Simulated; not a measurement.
# Geometry relaxation of BeSe

The run: geometry relaxation of BeSe (F-43m, 2 atoms in the cell). Method and program: DFT PBE, scalar-relativistic, plane waves, PAW, no spin polarisation.

The structure derives from a Materials Project entry. Figures and captions count atoms from 1; the log counts them from 0 in places.

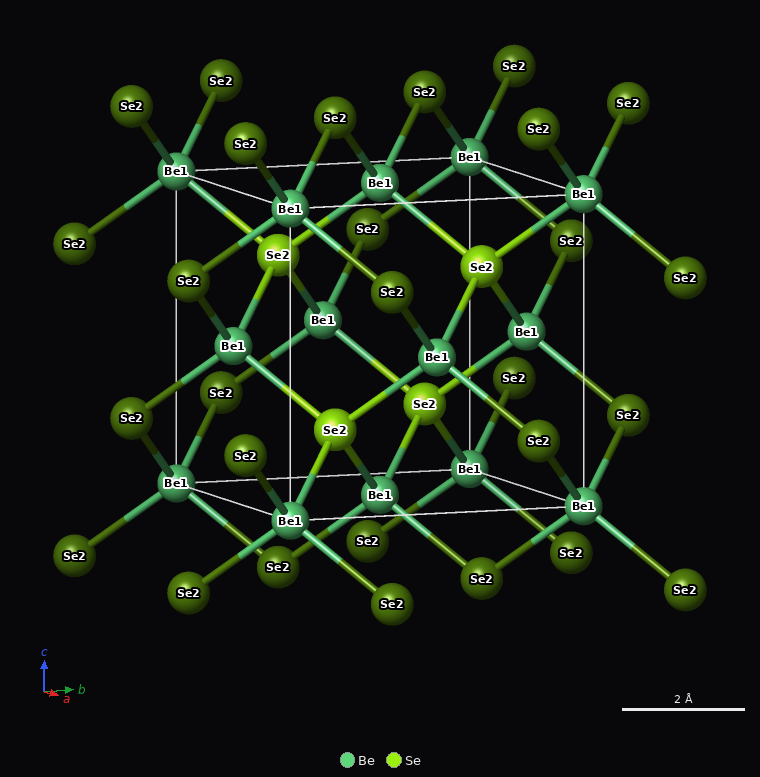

*The starting structure (ball-and-stick view of the cell 4 times as large as that of the calculation, set on its symmetry axes, seen slightly off an axis; neighbours outside the cell are drawn fainter; atoms are numbered from 1 in the order of the input).*

Near neighbours in the crystal (not all of them lie inside the picture): Be has 4 Se at 2.24 Å; Se has 4 Be at 2.24 Å.

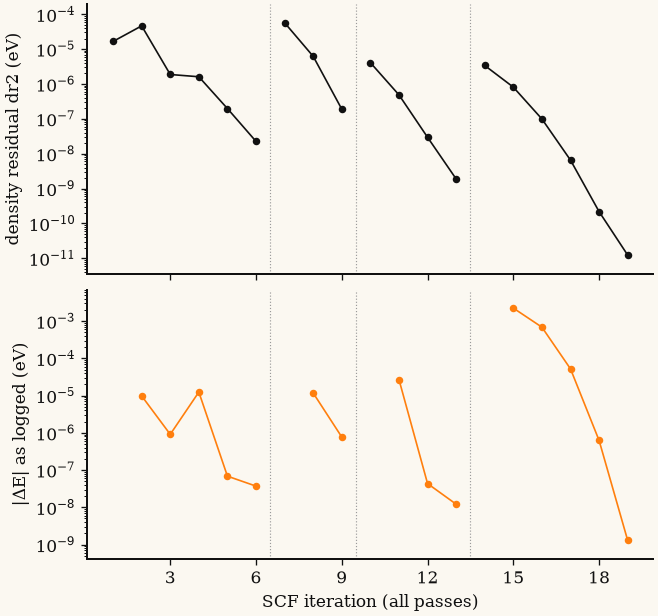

*Convergence of the self-consistent field: density residual dr2 and size of the energy change against the SCF iteration. The dotted lines part the SCF passes of the relaxation: geometry steps, rejected trials and re-solves on a re-selected basis.*

The passes take 6, 3, 4 and 6 iterations.

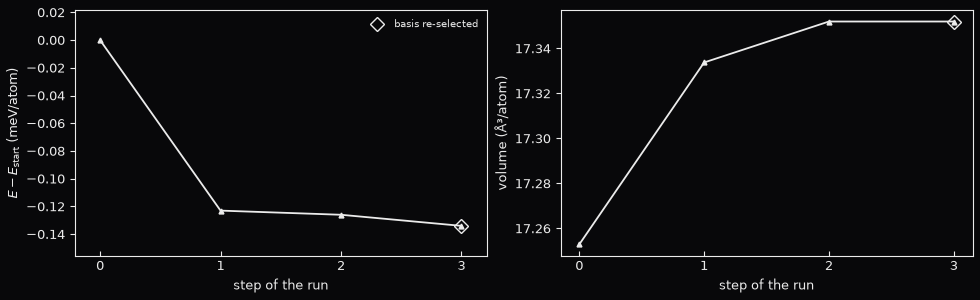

*Progress of the relaxation, step by step (the first geometry is step 0 here and step 1 in the log).*

No atom moves by more than 0.005 Å relative to the cell. The volume changes by +0.6 %, with a = b = c 5.168 → 5.178 Å (+0.2 %). Distances before and after: Be1–Se2 2.238 → 2.242 Å. The space group stays F-43m (No. 216). The energy falls by 0.1 meV per atom in 2 geometry steps. All forces vanish by symmetry, so only the cell relaxes. The pressure goes from 0.44 to 0.00 GPa. A last SCF at the same geometry on a re-selected plane-wave basis shifts the energy by next to nothing (0.0 meV per atom). (Atoms are counted from 1 in the order of the input.)

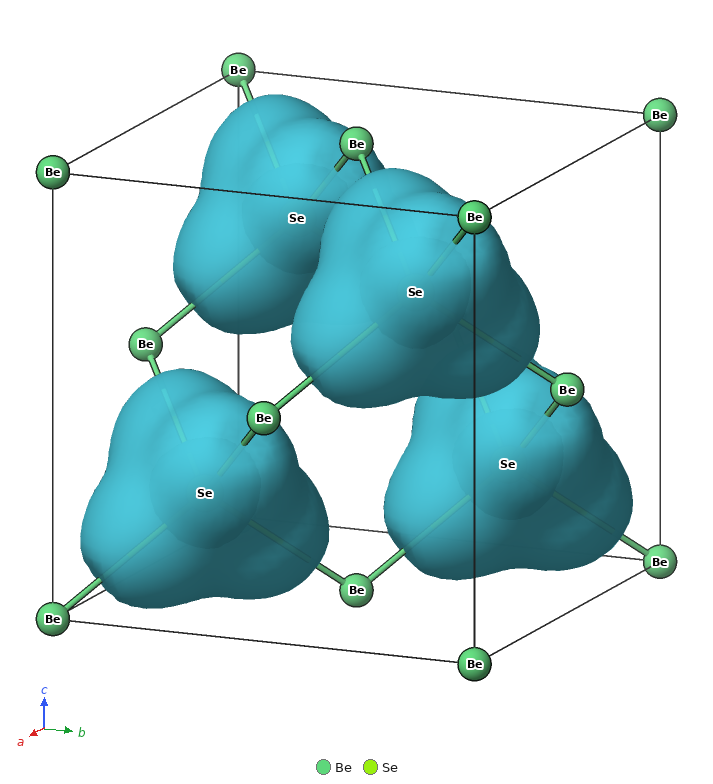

*Isosurface of the electron localisation function at 0.7 (cyan), seen slightly off an axis. Only the valence region is drawn (cores and ρ < 0.01 e/Å³ removed). Sticks mark near contacts. The outline is the cell set on symmetry axes.*

Along the contacts the grid gives the following. Be–Se (2.24 Å): the ELF peaks at about 0.90 between the atoms, which marks a shared but strongly polarised pair. The plotted fields are those of the smooth pseudo-waves, so they aren't physical inside the PAW spheres.

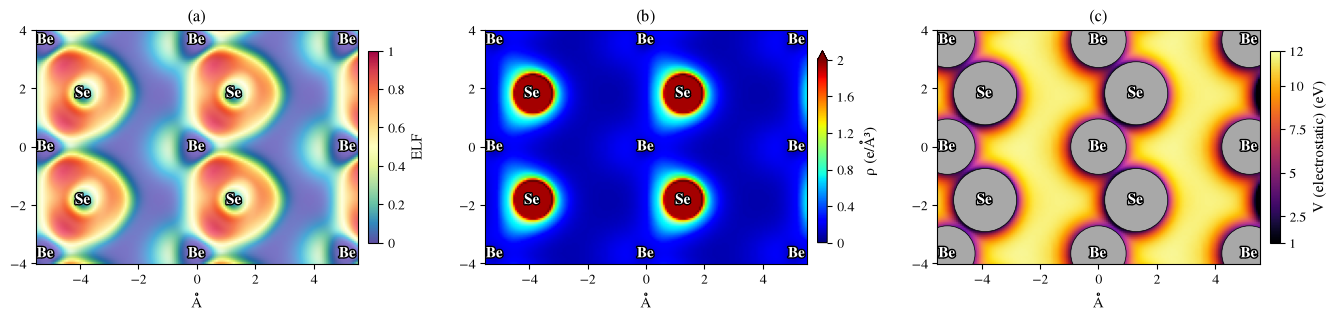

*(a) ELF; (b) valence charge density (pseudo); (c) electrostatic potential energy of an electron on the (101) plane of the conventional cell. Grey discs, where drawn, cover atomic cores.*

The plane passes through Be and Se nuclei. Be–Se (2.24 Å): ρ at the midpoint is about 0.58 e/Å³; the ELF peaks at about 0.90 between the atoms, which marks a polar covalent bond. Away from the nuclei the density in this plane falls to 0.02 e/Å³ at its lowest. Outside the cores the potential energy rises away from the atoms and is highest about 2.2 Å from the nearest atoms; outside the discs it spans about 10 eV, and its zero is arbitrary.

The input that produced these results follows, with the program's output.

### Input file
```yaml
crystal:
  lattice:
    - [0.0, 2.5839687382, 2.5839687382]
    - [2.5839687382, 0.0, 2.5839687382]
    - [2.5839687382, 2.5839687382, 0.0]
  atoms:
    - { symbol: Be, position: [0.0, 0.0, 0.0] }
    - { symbol: Se, position: [0.25, 0.25, 0.25] }
basis:
  ecutwfc: 420
kpoints:
  mp_grid: { grid: [8, 8, 8] }
hamiltonian:
  xc: pbe
scf:
  occupations: { method: gaussian, width: 0.02 }
output:
  forces: true
  stress: true
  eigenvalues: true
  write_density: true
  write_potential: true
  elf: true
  volumetric_format: npy
relax:
  adjacent_minimum: "off"
  f_tol: 0.005
  max_steps: 80
  cell: { stress_tol: 0.05 }
```

Command:
```bash
dft run input.yaml --threads 1 --pin off --max-ram 2560MiB --backend cpu --events-out ev --progress --plain --runs-dir out
```

### The program's output
```
Engine: dft, x86_64-unknown-linux-gnu
Pseudopotentials: kind: paw
Pseudopotential: Be, paw, valence charge 2, recommended cutoff 420 eV (normal), Be.paw
Pseudopotential: Se, paw, valence charge 16, recommended cutoff 420 eV (normal), Se.paw
Functional definition: PBE
  parameter kappa = 0.804
  parameter beta = 0.06672455060314922
  exchange = pbe_x(kappa = kappa, mu = beta*pi^2/3)
  correlation = pbe_c(beta = beta)
Crystal: 2 atoms, lattice volume = 34.506 Å³
Basis set: ecut = 420 eV, 645 PW (Γ), exchange–correlation on 50×50×50 points (8 copies of the dense FFT grid, shifted against one another)
Bands: 13, of which v1, the nominal top of the filled ones, is band 9 counted from 1 (8 counted from 0)
Symmetry: 24 space group operations
Space group: F-43m (ITA 216), of the structure as read, at distance tolerance 3.3e-5 Å
k-points: 29 of 512 (time reversal used)
Non-local potential: Be, projectors of the file, l = 0: 2, l = 1: 2, l = 2: 1
Non-local potential: Se, projectors of the file, l = 0: 2, l = 1: 2, l = 2: 3, l = 3: 1
PAW form: soft (Blöchl's): semilocal exchange-correlation on the pseudo side does not see the compensation charge
PAW one-centre angular grid: Be, 110 points (default); XC on 64 Gauss nodes
PAW one-centre angular grid: Se, 590 points (default); XC on 64 Gauss nodes
Initial density: superposition of atomic densities (neutral atoms: chi_scale 0, normalization atom), corrected by the library's trained network
Initial wavefunctions: pseudopotential atomic-orbital guess
Functional: x = pbe(κ = 0.804, μ = 0.2195149727645171), c = pbe(β = 0.06672455060314922)
SCF iter   1: F=—  HF=-5563.436986 eV  |F-HF|=—  |Δ(HF+E_count)|=         —  Δρ=4.14e-4  dr2=1.66e-5  ethr=1.77e-3  ⟨swp⟩=6.3  Hψ=2311  notcnv=0
preconditioner: auto → none  [insulator: Δε(μ)=2.660 eV  Ē_g=12.056 eV  σ=0.020 eV  W_gap=1.00  n_scr=14 (ndim 8)  ℏωp=17.9 eV  f_vac=0.012  D(μ)=0.00/eV (n_scr^D=0)  ε∞_Penn≈3.2]
SCF iter   2: F=—  HF=-5563.436996 eV  |F-HF|=—  |Δ(HF+E_count)|=   9.78e-6  Δρ=3.46e-4  dr2=4.64e-5  ethr=9.23e-8  ⟨swp⟩=2.1  Hψ=892  notcnv=0
SCF iter   3: F=—  HF=-5563.436997 eV  |F-HF|=—  |Δ(HF+E_count)|=   9.08e-7  Δρ=1.28e-4  dr2=1.87e-6  ethr=9.23e-8  ⟨swp⟩=2.0  Hψ=638  notcnv=0
SCF iter   4: F=—  HF=-5563.437009 eV  |F-HF|=—  |Δ(HF+E_count)|=   1.24e-5  Δρ=6.21e-5  dr2=1.61e-6  ethr=1.04e-8  ⟨swp⟩=2.0  Hψ=638  notcnv=0
SCF iter   5: F=—  HF=-5563.437009 eV  |F-HF|=—  |Δ(HF+E_count)|=   6.85e-8  Δρ=2.12e-5  dr2=1.97e-7  ethr=8.94e-9  ⟨swp⟩=2.5  Hψ=536  notcnv=0
SCF iter   6: F=-5563.437009 eV  HF=-5563.437009 eV  |F-HF|=2.45e-8  |Δ(HF+E_count)|=   3.70e-8  Δρ=6.58e-6  dr2=2.25e-8  ethr=5.56e-10  ⟨swp⟩=8.3  Hψ=2580  notcnv=0
SCF 1 converged in 6 iterations: F = -5563.437009 eV  dr2 = 2.25e-8
  greatest PAW one-centre occupation: 1.000 electrons in one spin orbital (limit 2), on the Se atom at site 1 (counted from 0), in its partial waves of l = 2
relax step   1: F+E_penalty+E_count = -5563.43700895 eV  Δ(F+E_penalty+E_count) = +0.000e0 eV  max|allowed force component| = 2.301e-16 eV/Å  Δτ_max = 0.0000 Å  P = +0.436 GPa  Ω = 34.506 Å³  (6 SCF iters, dr2 threshold 1.00e-7 eV, accepted)
Crystal: 2 atoms, lattice volume = 34.668 Å³
Initial density: handed on by an earlier stage of this run
Initial wavefunctions: those handed on with the density
iter 1 solved again at ethr=3.23e-7 eV; its pass at ethr=3.10e-3 eV (dr2=5.81e-5 eV) is discarded
SCF iter   1: F=—  HF=-5563.437244 eV  |F-HF|=—  |Δ(HF+E_count)|=         —  Δρ=3.18e-4  dr2=5.70e-5  ethr=3.23e-7  ⟨swp⟩=2.0  Hψ=2352  notcnv=0
preconditioner: auto → none  [insulator: Δε(μ)=2.674 eV  Ē_g=12.031 eV  σ=0.020 eV  W_gap=1.00  n_scr=14 (ndim 8)  ℏωp=17.8 eV  f_vac=0.013  D(μ)=0.00/eV (n_scr^D=0)  ε∞_Penn≈3.2]
SCF iter   2: F=—  HF=-5563.437256 eV  |F-HF|=—  |Δ(HF+E_count)|=   1.17e-5  Δρ=1.05e-4  dr2=6.20e-6  ethr=3.17e-7  ⟨swp⟩=1.4  Hψ=401  notcnv=0
SCF iter   3: F=-5563.437255 eV  HF=-5563.437255 eV  |F-HF|=4.05e-8  |Δ(HF+E_count)|=   7.69e-7  Δρ=2.35e-5  dr2=1.89e-7  ethr=1.11e-9  ⟨swp⟩=5.9  Hψ=2218  notcnv=0
SCF 2 converged in 3 iterations: F = -5563.437255 eV  dr2 = 1.89e-7
relax step   2: F+E_penalty+E_count = -5563.43725525 eV  Δ(F+E_penalty+E_count) = -2.463e-4 eV  max|allowed force component| = 8.197e-17 eV/Å  Δτ_max = 0.0000 Å  P = +0.080 GPa  Ω = 34.668 Å³  energy of the carried Pulay correction = -1.348e-5 eV  (3 SCF iters, dr2 threshold 2.00e-7 eV, accepted)
Crystal: 2 atoms, lattice volume = 34.704 Å³
iter 1 solved again at ethr=2.32e-8 eV; its pass at ethr=3.10e-3 eV (dr2=4.18e-6 eV) is discarded
SCF iter   1: F=—  HF=-5563.437234 eV  |F-HF|=—  |Δ(HF+E_count)|=         —  Δρ=8.59e-5  dr2=4.09e-6  ethr=2.32e-8  ⟨swp⟩=2.1  Hψ=2349  notcnv=0
preconditioner: auto → none  [insulator: Δε(μ)=2.675 eV  Ē_g=12.023 eV  σ=0.020 eV  W_gap=1.00  n_scr=14 (ndim 8)  ℏωp=17.8 eV  f_vac=0.013  D(μ)=0.00/eV (n_scr^D=0)  ε∞_Penn≈3.2]
SCF iter   2: F=—  HF=-5563.437261 eV  |F-HF|=—  |Δ(HF+E_count)|=   2.69e-5  Δρ=2.93e-5  dr2=4.86e-7  ethr=2.27e-8  ⟨swp⟩=1.8  Hψ=438  notcnv=0
SCF iter   3: F=—  HF=-5563.437261 eV  |F-HF|=—  |Δ(HF+E_count)|=   4.33e-8  Δρ=9.25e-6  dr2=2.95e-8  ethr=2.70e-9  ⟨swp⟩=2.0  Hψ=493  notcnv=0
SCF iter   4: F=-5563.437261 eV  HF=-5563.437261 eV  |F-HF|=2.24e-9  |Δ(HF+E_count)|=   1.21e-8  Δρ=2.61e-6  dr2=1.88e-9  ethr=8.86e-11  ⟨swp⟩=6.4  Hψ=1769  notcnv=0
SCF 3 converged in 4 iterations: F = -5563.437261 eV  dr2 = 1.88e-9
relax step   3: F+E_penalty+E_count = -5563.43726149 eV  Δ(F+E_penalty+E_count) = -6.234e-6 eV  max|allowed force component| = 8.218e-17 eV/Å  Δτ_max = 0.0000 Å  P = +0.001 GPa  Ω = 34.704 Å³  energy of the carried Pulay correction = -1.651e-5 eV  (4 SCF iters, dr2 threshold 1.59e-8 eV, accepted)
Initial wavefunctions: pseudopotential atomic-orbital guess (no wavefunctions were taken with the density)
iter 1 solved again at ethr=6.05e-7 eV; its pass at ethr=3.10e-3 eV (dr2=1.09e-4 eV) is discarded
SCF iter   1: F=—  HF=-5563.434305 eV  |F-HF|=—  |Δ(HF+E_count)|=         —  Δρ=6.23e-4  dr2=3.39e-6  ethr=6.05e-7  ⟨swp⟩=2.0  Hψ=3155  notcnv=0
preconditioner: auto → none  [insulator: Δε(μ)=2.681 eV  Ē_g=12.024 eV  σ=0.020 eV  W_gap=1.00  n_scr=14 (ndim 8)  ℏωp=17.8 eV  f_vac=0.012  D(μ)=0.00/eV (n_scr^D=0)  ε∞_Penn≈3.2]
SCF iter   2: F=—  HF=-5563.436540 eV  |F-HF|=—  |Δ(HF+E_count)|=   2.23e-3  Δρ=3.11e-4  dr2=8.10e-7  ethr=1.88e-8  ⟨swp⟩=2.0  Hψ=557  notcnv=0
SCF iter   3: F=—  HF=-5563.437224 eV  |F-HF|=—  |Δ(HF+E_count)|=   6.85e-4  Δρ=8.61e-5  dr2=9.89e-8  ethr=4.50e-9  ⟨swp⟩=2.0  Hψ=505  notcnv=0
SCF iter   4: F=—  HF=-5563.437276 eV  |F-HF|=—  |Δ(HF+E_count)|=   5.20e-5  Δρ=9.84e-6  dr2=6.52e-9  ethr=5.49e-10  ⟨swp⟩=2.3  Hψ=635  notcnv=0
SCF iter   5: F=—  HF=-5563.437277 eV  |F-HF|=—  |Δ(HF+E_count)|=   6.22e-7  Δρ=9.33e-7  dr2=2.17e-10  ethr=3.62e-11  ⟨swp⟩=2.0  Hψ=638  notcnv=0
SCF iter   6: F=-5563.437277 eV  HF=-5563.437277 eV  |F-HF|=3.64e-11  |Δ(HF+E_count)|=   1.29e-9  Δρ=1.56e-7  dr2=1.23e-11  ethr=1.00e-12  ⟨swp⟩=5.2  Hψ=1450  notcnv=0
SCF 4 converged in 6 iterations: F = -5563.437277 eV  dr2 = 1.23e-11
relax step   4: F+E_penalty+E_count = -5563.43727678 eV  Δ(F+E_penalty+E_count) = -1.530e-5 eV  max|allowed force component| = 7.170e-17 eV/Å  Δτ_max = 0.0000 Å  P = +0.001 GPa  Ω = 34.704 Å³  stress off target by 1.00e-3 GPa  SCF on the basis re-selected at this cell (its energy is not comparable with the rows above)  (6 SCF iters)
basis re-selected at this cell: Δ(F+E_penalty+E_count) = -1.530e-5 eV, ΔP = +0.000 GPa vs the last step (what re-selecting the basis moved, of the pressure what is left beyond the Pulay correction that the steps carried, after the strain that the cell walked since its last selection, with what the two solves' SCF thresholds leave and, on support functions, any second-order correction that the steps lacked; it is no measure of the basis error at this ecutwfc). This SCF's stress stands 1.00e-3 GPa from its target on what of the cell is left free (relax.cell.stress_tol is 5.00e-2 GPa) and its largest allowed force component is 7.17e-17 eV/Å (relax.f_tol is 5.00e-3 eV/Å): within both
SCF converged after 6 iterations
Free energy (F): -5563.437277 eV
Harris-Foulkes:  -5563.437277 eV  (|F-HF|=3.64e-11)
Internal energy: -5563.437277 eV  (E = F + TS)
E sigma→0 (E₀):  -5563.437277 eV
Fermi energy:    8.058138 eV
--- Per-component energies (eV) ---
  E_band       = -387.113811
  E_kinetic    = 138.758682
  E_local      = -2540.614656  (includes V_loc(G=0)·N_el)
  E_nonlocal   = -591.878160
  E_hartree    = 1253.604978
  E_xc         = -123.935661
  E_vxc        = -118.994029  (∫ρ·V_xc dr)
  E_paw        = -1970.422753  (= ΣΔE_a)
  E_vpaw       = 218.404860  (= ΣTr[D̂ρ^β])
  E_aug_tail   = -0.000539  (compensation charges beyond the density's cutoff)
  E_ewald      = -1728.949168
  E_smearing   = -0.000000  (= −TS)
  E_closure    = 0.000000  (closes the sum)
  Σ components = -5563.437277   (vs F -5563.437277, Δ=0.00e0)
--- Forces (eV/Å), atoms counted from 1 ---
  atom   1  Be     0.00000000    -0.00000000    -0.00000000
  atom   2  Se    -0.00000000    -0.00000000    -0.00000000
  max |Σ_I F_I| component: 1.53e-16 eV/Å
--- Stress (GPa, compression-positive) ---
        0.001002      -0.000000      -0.000000
       -0.000000       0.001002       0.000000
        0.000000       0.000000       0.001002
  P = ⅓ Tr σ = 0.0010 GPa (0.010 kbar)
--- Band table (eV; the first three rows and the last of 29) ---
  k-point 0: bands = ["-39.9295", "-39.9295", "-39.9295", "-39.9238", "-39.9238", "-6.9538", "6.7209", "6.7209", "6.7209", "10.9434", "11.7452", "11.7452", "11.7452"]
  k-point 1: bands = ["-39.9294", "-39.9294", "-39.9294", "-39.9238", "-39.9238", "-6.8052", "5.4334", "6.5172", "6.5172", "11.2222", "12.0850", "12.0850", "12.7785"]
  k-point 2: bands = ["-39.9292", "-39.9291", "-39.9291", "-39.9237", "-39.9237", "-6.4018", "3.3883", "6.1148", "6.1148", "11.1465", "12.6231", "12.6231", "14.9322"]
  k-point 28: bands = ["-39.9289", "-39.9288", "-39.9280", "-39.9239", "-39.9234", "-5.1873", "2.3951", "3.0215", "3.5234", "12.8537", "13.7882", "14.1082", "14.6379"]
--- Relaxed structure (3 steps of the walk, 3 accepted, 1 SCFs on fresh bases) ---
  F+E_penalty+E_count = -5563.43727678 eV   max|allowed force component| = 7.170e-17 eV/Å   (the final SCF, on the basis selected at the relaxed cell)
  cell:  # Å, volume = 34.7039 Å³
    - [3.439376122204523e-33, 2.5889059266552943, 2.5889059266552943]
    - [2.5889059266552943, 7.426504737945322e-33, 2.5889059266552943]
    - [2.5889059266552943, 2.5889059266552943, 6.280046030543816e-33]
  atoms:
    - { symbol: Be, position: [-8.090022257492622e-34, 9.052750434008059e-34, 7.5931302954201385e-34] }
    - { symbol: Se, position: [0.25, 0.25, 0.25] }
```

### Trajectory as extended XYZ (Å, eV, eV/Å), 4 frames, from step=1 to step=4
```
2
Lattice="0.0000 2.5840 2.5840 2.5840 0.0000 2.5840 2.5840 2.5840 0.0000" Properties=species:S:1:pos:R:3:forces:R:3 step=1 energy=-5563.43701 pressure_GPa=0.44
Be    0.0000    0.0000    0.0000    0.0000   0.0000   0.0000
Se    1.2920    1.2920    1.2920    0.0000   0.0000   0.0000
2
Lattice="0.0000 2.5880 2.5880 2.5880 0.0000 2.5880 2.5880 2.5880 0.0000" Properties=species:S:1:pos:R:3:forces:R:3 step=2 energy=-5563.43725 pressure_GPa=0.08
Be    0.0000    0.0000    0.0000    0.0000   0.0000   0.0000
Se    1.2940    1.2940    1.2940    0.0000   0.0000   0.0000
2
Lattice="0.0000 2.5889 2.5889 2.5889 0.0000 2.5889 2.5889 2.5889 0.0000" Properties=species:S:1:pos:R:3:forces:R:3 step=3 energy=-5563.43726 pressure_GPa=0.00
Be    0.0000    0.0000    0.0000    0.0000   0.0000   0.0000
Se    1.2945    1.2945    1.2945    0.0000   0.0000   0.0000
2
Lattice="0.0000 2.5889 2.5889 2.5889 0.0000 2.5889 2.5889 2.5889 0.0000" Properties=species:S:1:pos:R:3:forces:R:3 step=4 energy=-5563.43728 pressure_GPa=0.00
Be    0.0000    0.0000    0.0000    0.0000   0.0000   0.0000
Se    1.2945    1.2945    1.2945    0.0000   0.0000   0.0000
```

### Results in brief

| quantity | value |
| --- | --- |
| outcome | converged |
| space group (tolerance 0.01 Å) | F-43m (216) |
| electrons treated | 18 |
| free energy | −5563.4373 eV |
| Fermi energy | 8.058 eV |
| gap on the k-point mesh | 2.67 eV |
| pressure | 0.00 GPa |
| final volume | 34.70 Å³ |
| largest force (length of the vector) at the end | under 0.001 eV/Å |
| final cell | a = 3.661 Å, b = 3.661 Å, c = 3.661 Å, α = 60.00°, β = 60.00°, γ = 60.00° |
| hardware | 1 thread of Intel Xeon (Granite Rapids), 64 GiB of memory available, shared host |
| wall time | 3.8 s |
| peak memory | 0.34 GiB |
